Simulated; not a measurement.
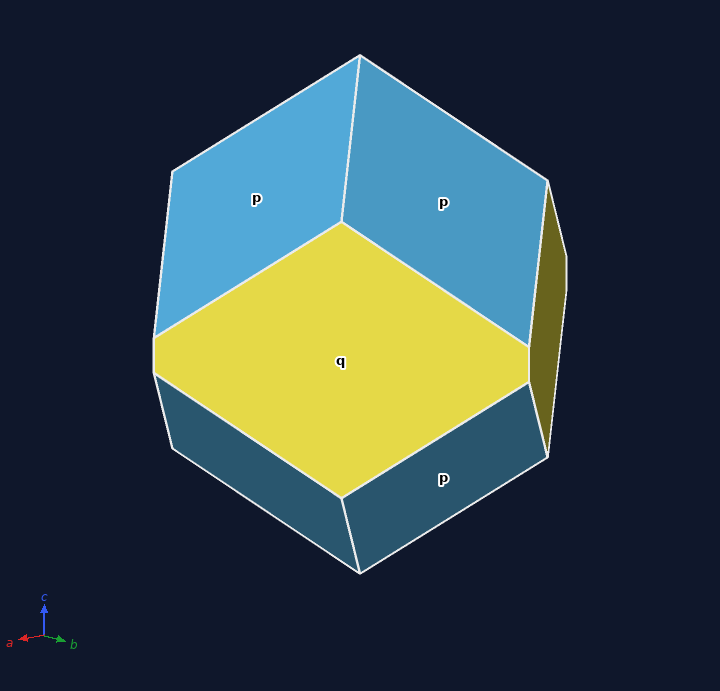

The shape was computed with the Donnay–Harker form of the Bravais–Friedel law: planes with larger spacing d grow more slowly and so show as larger faces; centring, glide planes and screw axes halve or divide d. Faces of one form share a colour. Cell of Cu: space group I4/mmm (No. 139), a = 2.951 Å, b = 2.951 Å, c = 2.759 Å, α = 90.00°, β = 90.00°, γ = 90.00°. The structure is a calculation's input; it may be strained or unrelaxed. Forms under 0.4 % of the area are left out.

Q: Index the forms that can be seen.

A: blue (p): {101} (d = 2.02 Å, 62 % of the area); yellow (q): {110} (d = 2.09 Å, 38 % of the area).

Timing: the PBE single point behind this (2 atoms in its input) took 6.2 s on one thread of Arm Neoverse V2, with a peak memory of 0.35 GiB. The host was shared with other jobs. The program was a development build.
